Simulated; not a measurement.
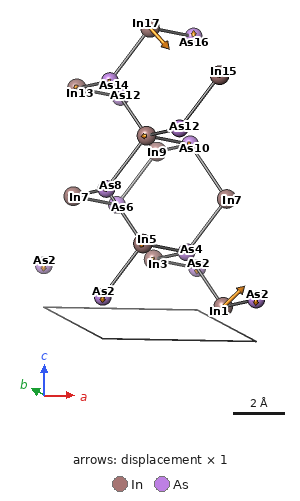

This is a relaxation of a slab of composition In9As8 (cut from the F-43m phase). The starting structure is drawn; orange arrows show the displacements, at their true length.

A ball-and-stick model of the cell of the calculation, outlined in the plane, without the vacuum (origin shifted), seen slightly off an axis.

Case: (2 1 0) slab, atoms relaxed. The slab is the (2 1 0) face of InAs.

Method: DFT PBEsol, scalar-relativistic, plane waves, PAW. Set-up: plane-wave cutoff 420 eV; k-point mesh 6 × 5 × 1; occupations gaussian; smearing width 0.1 eV; no spin polarisation; dipole correction; atoms relaxed in a fixed cell; force threshold 0.02 eV/Å; at most 60 steps.

Question: Describe the change and its energy.

Answer: The largest moves relative to the layer's centre, 1.24 Å, are those of In atoms. Largest moves by element: In 1.24 Å, As 0.26 Å. The cell doesn't change. Among the contacts that change: As–In 2.636 → 2.719 Å, As–In 2.636 → 2.690 Å, As–In 2.636 → 2.669 Å, As–In 2.636 → 2.621 Å. Bond angles that change, for instance: In–As–In 109.5° → 78.1°, In–As–In 109.5° → 84.7°, In–As–In 109.5° → 123.7°. The energy falls by 1.771 eV per cell of the calculation in 11 accepted moves (12 points after the start). The largest force component goes from 0.49 to 0.013 eV/Å. 1 step only repeated the SCF at the same geometry. The run took 40 min on 2 threads of Arm Neoverse V2, with other jobs on the host, peak memory 3 GiB.
